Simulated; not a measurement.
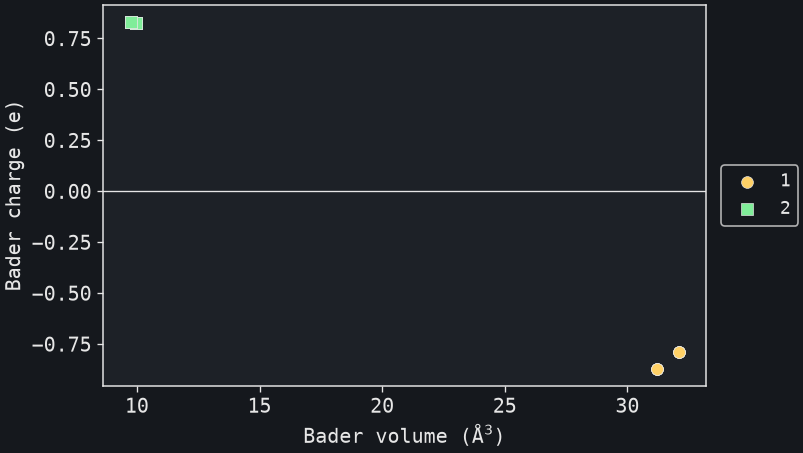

Bader charges of the atoms (positive: electrons lost), against the volumes of their basins.

The material is NaP, space group P2_12_12_1, 16 atoms in the cell, a database entry, rescaled; a = 5.96 Å, b = 5.57 Å, c = 10.01 Å, α = 90.00°, β = 90.00°, γ = 90.00°.

DFT with r2SCAN, PAW plane waves, no spin polarisation, 5×5×3 k mesh.

Which number is which element?

1 is P; 2 is Na. The Bader charges are Na +0.83 e and P from −0.87 to −0.79 e.

The atoms aren't at rest in this cell (largest force 0.3 eV/Å), so the relaxed material can differ.

The run behind this (16 atoms in its input) took 4.7 min on one thread (processor not recorded). The program was a development build.
